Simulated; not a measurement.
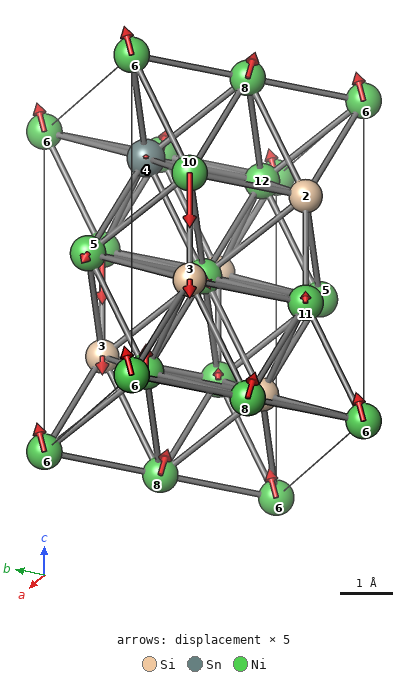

This is a relaxation of solid Si$_{3}$Ni$_{8}$Sn (set up in Pmm2). The starting structure is drawn; red arrows show the displacements (the part carried along by the change of the cell is left out), magnified 5 times.

The picture is a ball-and-stick view of the cell of the calculation, seen from a free direction.

Case: 1 of 4 Si sites taken by Sn, cell and atoms relaxed.

The calculation used DFT r2SCAN, scalar-relativistic, plane waves, PAW. Set-up: plane-wave cutoff 500 eV; k-point mesh 10 × 8 × 6; occupations gaussian; smearing width 0.1 eV; no spin polarisation; cell and atoms relaxed; force threshold 0.015 eV/Å; at most 60 steps.

> What did the optimiser do to the structure, and how much energy did it gain?

The atom that moves furthest relative to the cell is a Ni atom (0.24 Å along −c). By element the largest moves are Ni 0.24 Å, Si 0.08 Å, Sn 0.02 Å. Cell: a 3.963 → 3.937 Å (−0.7 %), b 5.002 → 5.012 Å (+0.2 %), c 6.865 → 6.941 Å (+1.1 %). Volume +0.6 %. Some distances before and after: Ni–Ni 2.608 → 2.967 Å, Ni–Si 2.608 → 2.471 Å, Ni–Si 2.288 → 2.159 Å, Ni–Sn 2.288 → 2.417 Å. The space group stays Pmm2 (No. 25). Over 6 accepted moves (7 points after the start) the energy falls by 47.4 meV per atom. The largest force component goes from 2.5 to 0.0022 eV/Å. Pressure: 2.07 GPa at the start and −0.01 GPa at the end. At 1 point the geometry stayed and the basis and grid were re-selected for the new cell (energy shift of 0.1 meV per atom at most each time). The run took 15 min on 2 threads of Oxide Virtual Turin-like Processor (Zen 5), on a shared host, peak memory 2 GiB.

Limits of the set-up: an element that often carries a moment was run without spin polarisation.
